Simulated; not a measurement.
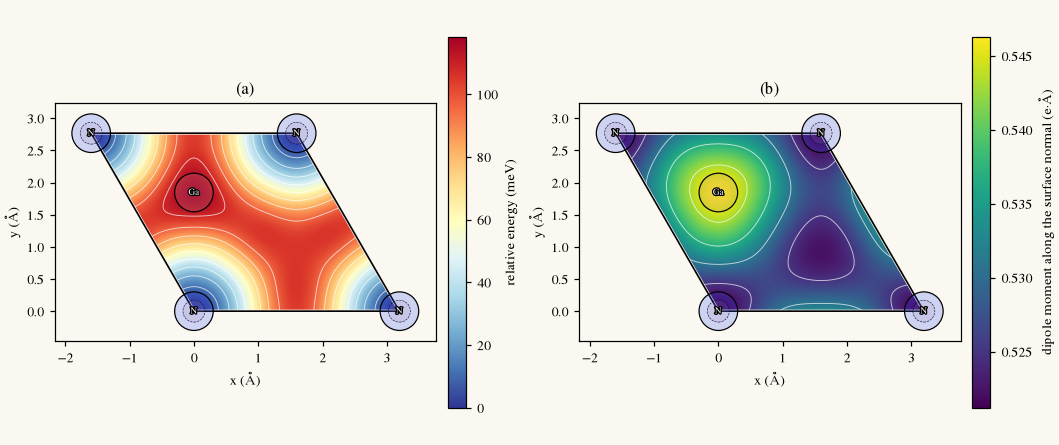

Cu on a GaN(111) slab cut from the F-43m phase, its upper half relaxed before the scan (16 atoms of substrate and one adsorbate in a 2 × 2 cell). Cu is moved over the surface cell at a fixed height above a rigid substrate; the origin of the map has the adsorbate above N9; the height is held at 2.50 Å. Places are given modulo a cell vector. The map is drawn in real space over the plane of the surface. The scan uses a 6 × 6 grid; 10 points were computed and 26 follow by symmetry. Places are given in fractions of the 1 × 1 surface cell. Energies are in meV, from the lowest grid point. At a fixed height the lowest place need not be the adsorption site. Method: DFT PBE+D3(BJ), scalar-relativistic, plane waves, PAW. Settings: cutoff 420 eV, k-mesh 6×6×1, gaussian smearing 0.05 eV, spin-polarised.

Panel (a) is the energy; panel (b) is the computed dipole moment along the surface normal, in e·Å.

The picture shows a smooth colour map with a few white contour lines, labelled circles for the atoms of the top layer and small ones for the second layer, the outline of one cell of the plane. Between grid points the surface is interpolated.

How does the dipole moment along the surface normal vary over the map, and what is it at the lowest grid point?

It runs from 0.52 e·Å at the top site over a surface N atom, (0/6, 0/6) of the cell vectors to 0.55 e·Å at the top site over a surface Ga atom, (2/6, 4/6) of the cell vectors. At the lowest grid point, the top site over a surface N atom, (0/6, 0/6) of the cell vectors, it is 0.52 e·Å.

PAW datasets: the set soft_1.

The run behind this (17 atoms in its input) took 23 min (wall time) on 4 threads of Arm Neoverse V1. Launch command: `dft run input.yaml --threads 4 --pin off --max-ram 12288MiB --backend cpu --events-out ev --progress --plain --runs-dir out`. The host was shared, so the time is rough. The program was a development build.
